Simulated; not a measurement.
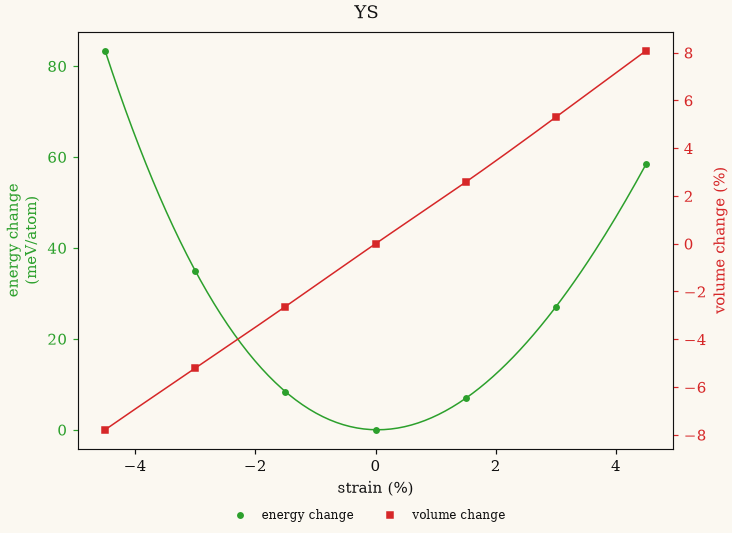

How it was computed, with an electronic-structure code: energy, stress and cell of a relaxed crystal along a series of strains, atoms and what the cell freedom names relaxed within the symmetry; plane waves with PAW datasets, Γ-centred k mesh; energies extrapolated to zero smearing. Level: r2SCAN, no spin polarisation.

```json
{"setting": "wave cutoff", "value": "500 eV"}
{"setting": "k mesh", "value": "14×14×10"}
{"setting": "occupations", "value": "Gaussian"}
{"setting": "smearing width", "value": "0.1 eV"}
{"setting": "strain kind", "value": "biaxial in the ab plane"}
{"setting": "cell freedom", "value": "length and tilt of c free"}
```

The given structure:
```xyz
4
Lattice="2.7631 2.7631 0.0000 -2.7631 2.7631 0.0000 0.0000 0.0000 5.5262" Properties=species:S:1:pos:R:3 pbc="T T T"
Y     0.0000    2.7631    0.0000
Y     0.0000    0.0000    2.7631
S     0.0000    0.0000    0.0000
S     0.0000    2.7631    2.7631
```

**Figure.** Energy change and volume change against strain for YS, space group Fm-3m (No. 225).

The energy rises on both sides of the starting structure, which is therefore the lowest of these points. The energy change is 83.37 meV/atom at strain −4.5 % and 58.41 meV/atom at 4.5 %; the lowest computed point is at strain 0.0 % (0.00 meV/atom), in a single well. The volume change rises from −7.79 % at strain −4.5 % to 8.08 % at 4.5 %. The solid is metallic at every point.

Note: given cell holds a small stress on this mesh.

One of the inputs:
```
crystal:
  lattice:
    - [2.7630979753, 2.7630979753, 0.0]
    - [-2.7630979753, 2.7630979753, 0.0]
    - [0.0, 0.0, 5.5261959505]
  atoms:
    - { symbol: "Y", position: [0.5, 0.5, 0.0] }
    - { symbol: "Y", position: [0.0, 0.0, 0.5] }
    - { symbol: S, position: [0.0, 0.0, 0.0] }
    - { symbol: S, position: [0.5, 0.5, 0.5] }
basis:
  ecutwfc: 500
kpoints:
  mp_grid: { grid: [14, 14, 10] }
hamiltonian:
  xc: r2scan
scf:
  occupations: { method: gaussian, width: 0.1 }
output:
  forces: true
  stress: true
  eigenvalues: true
```

Run as:
```bash
dft run input.yaml --threads 1 --pin off --max-ram 2560MiB --backend cpu --events-out ev --progress --plain --runs-dir out
```

Wall-clock times with 4 atoms in the input: r2SCAN single point, 51 s; r2SCAN cell relaxation (6 runs), 3.9 to 5.6 min each. They ran on one thread of Arm Neoverse V1. This isn't a like-for-like benchmark. The hosts were shared with other jobs. The program was a development build.
